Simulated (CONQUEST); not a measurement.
# AlPt: 7 runs along one coordinate

System: AlPt (Pm-3m, 2 atoms in the cell).
Method: Kohn-Sham DFT of a periodic cell, PBE, PseudoDojo NC PBE, no spin polarisation (CONQUEST 1.3).

The 7 runs differ only in the geometry, by an even scaling of the cell at fixed fractional positions. The structure derives from a Materials Project entry.

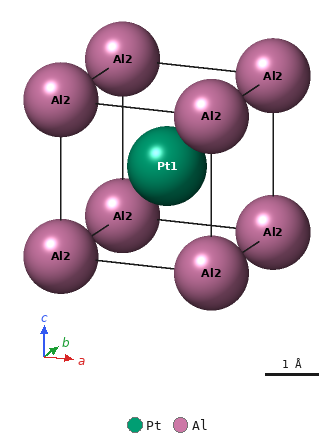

Figure 1. The structure of run 4 (spheres-only view of the cell of the calculation, seen slightly off an axis; atoms are numbered from 1 in the order of the input).

### Input of run 4
```
IO.Title AlPt
IO.Coordinates coords.dat
IO.FractionalAtomicCoords T
IO.Iprint 2
IO.Iprint_init 1
General.NumberOfSpecies 2
General.PseudopotentialType hamann
AtomMove.TypeOfRun static
AtomMove.FullStress T
Grid.PointsAlongX 32
Grid.PointsAlongY 32
Grid.PointsAlongZ 32
DM.SolutionMethod diagon
Diag.MPMesh T
Diag.GammaCentred T
Diag.MPMeshX 9
Diag.MPMeshY 9
Diag.MPMeshZ 9
Diag.kT 0.00183747
minE.SCTolerance 1e-6
SC.MaxIters 100
IO.AtomChargeOutput T
%block ChemicalSpeciesLabel
1 195.080 Pt
2 26.980 Al
%endblock
```

Command:
```bash
OMP_NUM_THREADS=1 Conquest
```

Lattice vectors (Å) and fractional positions of run 4:
```
   3.091546    0.000000    0.000000
   0.000000    3.091546    0.000000
   0.000000    0.000000    3.091546
Pt  0.500000  0.500000  0.500000
Al  0.000000  0.000000  0.000000
```

Run 2 has the same physical settings and fractional positions; its lattice vectors (Å) are:
```
   3.049763    0.000000    0.000000
   0.000000    3.049763    0.000000
   0.000000    0.000000    3.049763
```

### Results, with one run withheld

| run | volume per atom (Å³) | free energy per atom, from the lowest run given (meV) | pressure (GPa) |
| --- | --- | --- | --- |
| 1 | 13.888 | 45.39 | 15.37 |
| 2 | 14.183 | ? | ? |
| 3 | 14.478 | 6.88 | 5.54 |
| 4 | 14.774 | 0.08 | 1.90 |
| 5 | 15.069 | 0.00 | −1.82 |
| 6 | 15.365 | 6.85 | −5.10 |
| 7 | 15.660 | 18.75 | −7.75 |

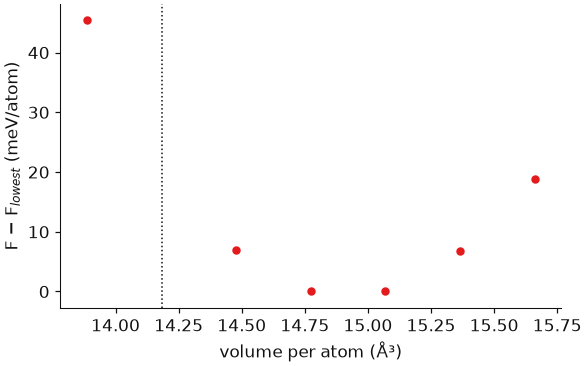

Figure 2. Free energy per atom of the runs given; the dotted line marks run 2.

Fit the runs given and predict run 2.

A cubic polynomial in V^(−2/3) (the Birch–Murnaghan form), fitted to the 6 runs given, misses them by at most 0.19 meV per atom. With x = V^(−2/3) − 0.16550 Å⁻², it reads F = −0.61181 + 614.43 x + 7.0662e+05 x² + 1.7877e+06 x³ (meV per atom). At run 2 it gives 21.69 meV per atom, and the run itself gives 21.46. The slope of the fit gives a pressure −dF/dV of 10.36 GPa there, and the run prints 10.60 GPa. The two needn't agree exactly: the fit is approximate, and the printed stress carries an error of its own. The fit has its minimum at 14.911 Å³ per atom, where V d²F/dV² gives 183 GPa: the bulk modulus at this level, since symmetry fixes the shape and the positions.

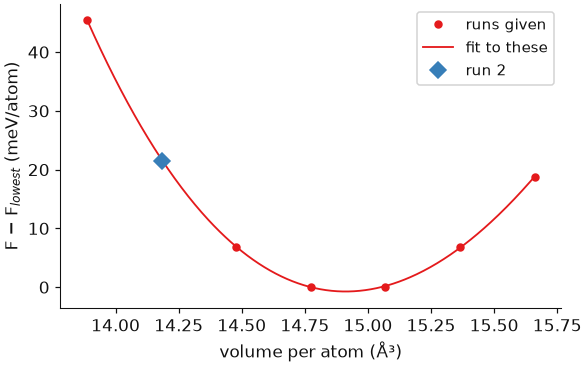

Figure 3. The fit and the withheld run.

### Some lines of the output (run 2)
```
[...]
          DFT Total Energy                 :      -132.948167212313592 Ha
          Free Energy (E-TS)               :      -132.961414487140360 Ha
          DFT Total Energy                 :      -132.960685024912436 Ha
          Free Energy (E-TS)               :      -132.961112029122859 Ha
          DFT Total Energy                 :      -132.960869633363245 Ha
          Free Energy (E-TS)               :      -132.961109968646468 Ha
          DFT Total Energy                 :      -132.960873462294899 Ha
          Free Energy (E-TS)               :      -132.961108263416776 Ha
          DFT Total Energy                 :      -132.960876458623602 Ha
          Free Energy (E-TS)               :      -132.961108696103793 Ha
          DFT Total Energy                 :      -132.960876865463433 Ha
      | Free Energy as E-TS      =      -132.961108696103793 Ha
      |* DFT total energy        =      -132.960876865463433 Ha
    force: Average pressure:     10.59833175 GPa
```

Notes: Spin–orbit coupling is left out, which matters for Pt. With a small basis of atomic orbitals these values can differ much from converged plane-wave results.

Timing: 7 timed runs behind this (PBE equation of state) took 64 to 78 s of wall time each (median 65 s), on one thread of Intel Xeon Platinum 8488C (Sapphire Rapids). The hosts were shared, so the times are rough.
